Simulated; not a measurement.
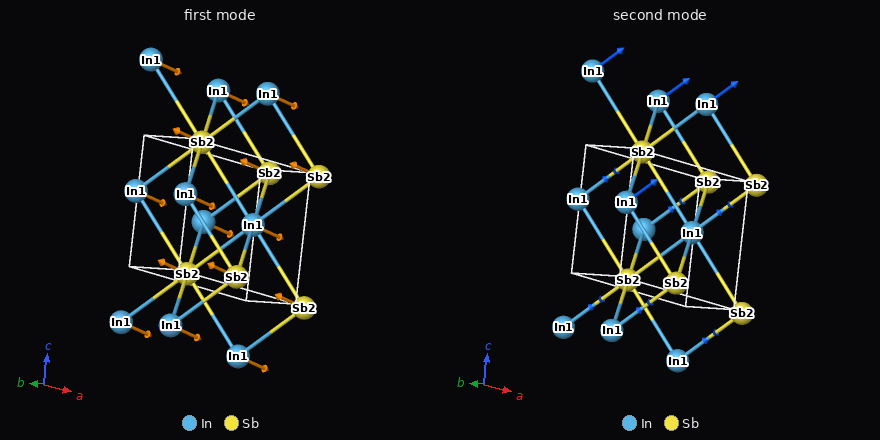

The system is InSb (Imm2, No. 44; 2 atoms in the cell); the picture shows the reference structure; its two panels give the patterns of the first and the second mode as arrows. The energy is mapped over two normal modes frozen in (zone-centre modes of the 2-atom cell of this scan). Coordinates scanned: (1) amplitude of mode 4 (14 cm⁻¹), largest displacement; (2) amplitude of mode 6 (128 cm⁻¹), largest displacement. Nothing is relaxed (the cell and all other modes fixed). Grid: 5 × 5 points; 15 points were computed and 10 follow by symmetry. Points are written as (first, second). Energies: meV per cell, counted from the lowest grid point. Method: DFT PBEsol, scalar-relativistic, plane waves, PAW. Settings: cutoff 420 eV, k-mesh 16×16×16, gaussian smearing 0.15 eV, no spin polarisation.

Its coordinates:

```
CELL_PARAMETERS angstrom
-2.74105 3.00405 1.61841
2.74105 -3.00405 1.61841
2.74105 3.00405 -1.61841
ATOMIC_POSITIONS crystal
In 0.62367 0.12367 0.50000
Sb 0.12550 0.12550 0.00000
```

The input of one point:

```yaml
crystal:
  lattice:
    - [-2.7410516438, 3.0040453387, 1.6184077718]
    - [2.7410516438, -3.0040453387, 1.6184077718]
    - [2.7410516438, 3.0040453387, -1.6184077718]
  atoms:
    - { symbol: In, position: [0.6236730628, 0.1236730628, 0.5] }
    - { symbol: Sb, position: [0.1255009372, 0.1255009372, 0.0] }
basis:
  ecutwfc: 420
kpoints:
  mp_grid: { grid: [16, 16, 16] }
hamiltonian:
  xc: pbesol
  pseudopotentials: { kind: paw, paw: { folder: soft_1 } }
scf:
  occupations: { method: gaussian, width: 0.15 }
output:
  forces: true
  stress: true
  eigenvalues: true
  write_density: true
  write_potential: true
  elf: true
  volumetric_format: npy
```

Range: amplitude of mode 4 (14 cm⁻¹), largest displacement from −0.346 to 0.346 Å; amplitude of mode 6 (128 cm⁻¹), largest displacement from −0.211 to 0.211 Å.

Predict the map.

Answer. The lowest grid point is at (0.000 Å, 0.000 Å). The highest grid point, (0.000 Å, −0.211 Å), lies 399 meV above the lowest.

| second ↓, first → | −0.346 | −0.173 | 0.000 | 0.173 | 0.346 |
| --- | --- | --- | --- | --- | --- |
| 0.211 | 281 | 356 | 399 | 359 | 283 |
| 0.105 | 95 | 76 | 81 | 76 | 94 |
| 0.000 | 52 | 6 | 0 | 6 | 50 |
| −0.105 | 95 | 76 | 81 | 76 | 94 |
| −0.211 | 281 | 356 | 399 | 359 | 283 |

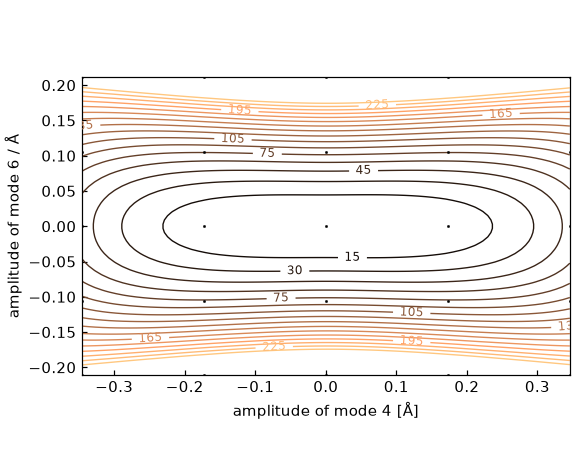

Drawn: contour lines labelled in meV (none above 240), dots at the grid points. Between grid points the surface is interpolated.

Each point was launched as `dft run input.yaml --threads 2 --pin off --max-ram 4096MiB --backend cpu --events-out ev --progress --plain --runs-dir out`. Time for the 15 points that were run: 21 min on 2 threads of Arm Neoverse N1 (shared host).
